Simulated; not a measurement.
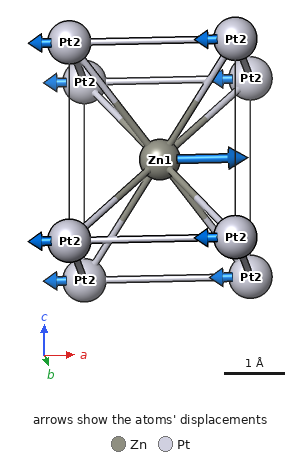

Phonons of solid ZnPt at 0.98 times its rest volume, space group P4/mmm (No. 123), at the zone centre. The optical levels lie at 169 (×2), 217 cm⁻¹. One mode is drawn. The blue arrows give the relative displacements of the atoms. A ball-and-stick model of the cell of the calculation, seen from a free direction.

Theory: DFT PBEsol, scalar-relativistic, plane waves, PAW. Set-up: plane-wave cutoff 420 eV; k-point mesh 14 × 14 × 12; occupations fermi dirac; smearing width 0.15 eV; no spin polarisation.

The frequencies depend somewhat on the k-mesh and the smearing.

Which of these frequencies is the drawn mode's?

Answer. The level at 169 cm⁻¹. This is the E_u mode (doubly degenerate; one member of the set is drawn), the lowest optical level, infrared-active by symmetry. The Zn sublattice moves against the Pt sublattice, along a; the kinetic energy is shared as Zn 75 %, Pt 25 %. The crystal is a metal, so free carriers screen the infrared response.

Time and hardware: the PBEsol phonon run behind this took 75 s (wall time) on one thread of Arm Neoverse V2, with a peak memory of 0.96 GiB. Command: `dft run input.yaml --threads 1 --pin off --max-ram 3072MiB --backend cpu --events-out ev --progress --plain --runs-dir out`. The host was shared with other jobs. The program was a development build.
